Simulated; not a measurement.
InP, space group F-43m (No. 216), a = 5.960 Å, b = 5.960 Å, c = 5.960 Å, α = 90.00°, β = 90.00°, γ = 90.00°

```
site  Wyckoff       x       y       z
  In       4a  0.0000  0.0000  0.0000
   P       4d  0.2500  0.2500  0.7500
```

Origin: coordinates from a relaxation with DFT PBE, scalar-relativistic, plane waves, PAW.

Describe the coordination of In.

InP4: an essentially ideal tetrahedron (coordination number 4, S = 0.00; next best see-saw, S = 9.8). Bonds: 4 × In–P 2.58 Å. The next neighbour, not counted, lies at 4.21 Å.

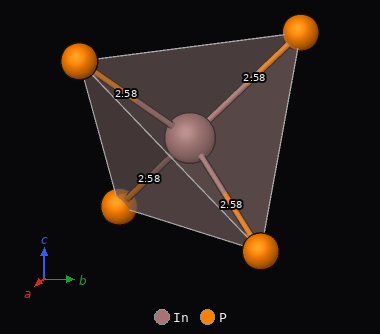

The polyhedron about In. Shape measures S are computed against regular polyhedra or, for capped shapes, the nearer of the equal-edge and equal-bond forms.

Run time: a run of the PBE cell relaxation behind this (2 atoms in its input) took 4.6 s on 2 threads of Arm Neoverse V2, with a peak memory of 0.33 GiB. The host was shared with other jobs. The program was a development build.
